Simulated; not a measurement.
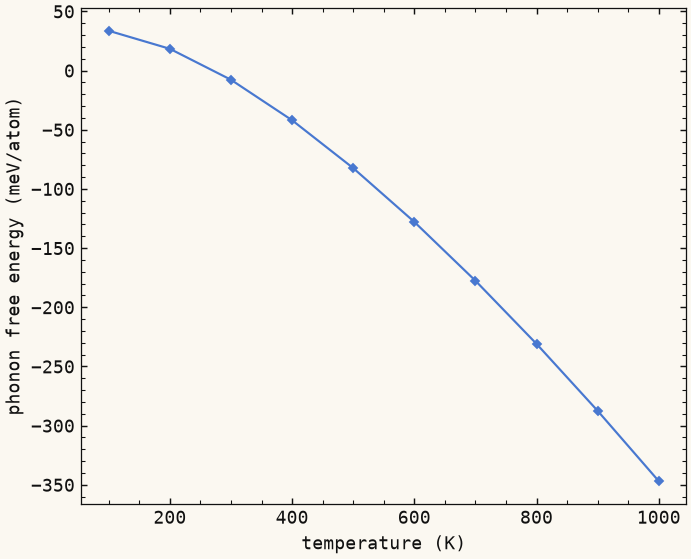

The figure shows the phonon free energy against temperature for LaSF, space group P4/nmm (No. 129).

The given structure:
```
CELL_PARAMETERS angstrom
4.00408 0.00000 0.00000
0.00000 4.00408 0.00000
0.00000 0.00000 6.90169
ATOMIC_POSITIONS crystal
La 0.50000 0.00000 0.23032
La 0.00000 0.50000 0.76968
S 0.50000 0.00000 0.65003
S 0.00000 0.50000 0.34997
F 0.00000 0.00000 0.00000
F 0.50000 0.50000 0.00000
```

How it was computed, with an electronic-structure code: plane-wave density functional theory, PAW datasets, Gaussian smearing 0.05 eV: harmonic lattice thermodynamics at fixed volume from displacements in the supercell given; kB is Boltzmann's constant. Level: PBEsol, no spin polarisation.

- PAW set: soft_2
- wave cutoff: 420 eV
- k mesh of unit cell: 6×6×4
- supercell: (2, 2, 1)

From this curve and the settings, what does the calculation give for the phonon entropy and phonon heat capacity at the same points?

The phonon entropy rises from 0.999 kB/atom at temperature 100 K to 7.048 kB/atom at 1000 K. The phonon heat capacity rises from 1.636 kB/atom at temperature 100 K to 2.977 kB/atom at 1000 K.

```tsv
temperature (K)	phonon entropy (kB/atom)	phonon heat capacity (kB/atom)
100	0.999	1.636
200	2.470	2.513
300	3.546	2.766
400	4.357	2.864
500	5.002	2.912
600	5.535	2.938
700	5.989	2.954
800	6.384	2.965
900	6.734	2.972
1000	7.048	2.977
```

Cost: the PBEsol phonon run behind this took 2 min (wall time) on 4 threads of Arm Neoverse V1, with a peak memory of 1.7 GiB. The command was `dft run input.yaml --threads 4 --pin off --max-ram 8192MiB --backend cpu --events-out ev --progress --plain --runs-dir out`. The host was shared, and the program was a development build.
